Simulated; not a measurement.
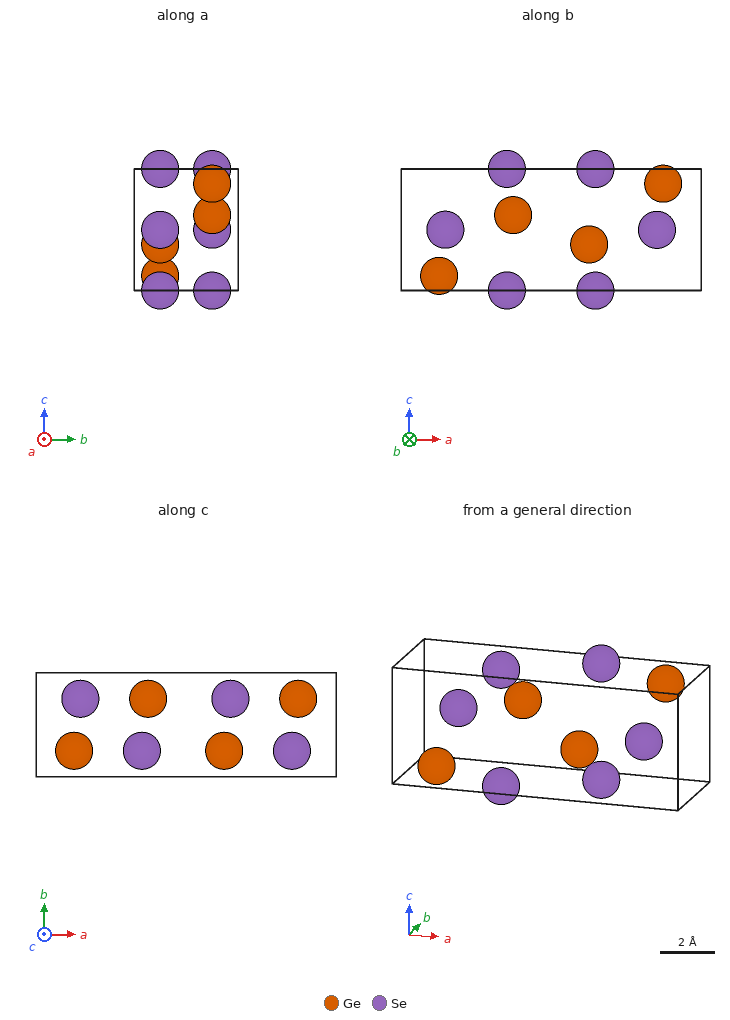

The figure gives a spheres-only picture of the atoms, viewed along the a axis, along the b axis, along the c axis and from a general direction. The edges of the conventional unit cell are marked.

**Read off the composition.**

GeSe. The cell holds 4 Ge, 4 Se, counting shared atoms by their share.

**What are the crystal system and the lattice centring?**

Primitive orthorhombic.

**Which of the 230 space groups is it?**

Pnma (No. 62), with Ge on 4c and Se on 4c.

It goes back to a structure listed in the Materials Project. Cell shown after relaxation with the program, DFT PBE, scalar-relativistic, plane waves, PAW.

The PBE cell relaxation behind this (8 atoms in its input) took 6.9 min (wall time) on one thread of Intel Xeon Platinum 8488C (Sapphire Rapids), with a peak memory of 0.88 GiB. The host was shared, and the program was a development build.
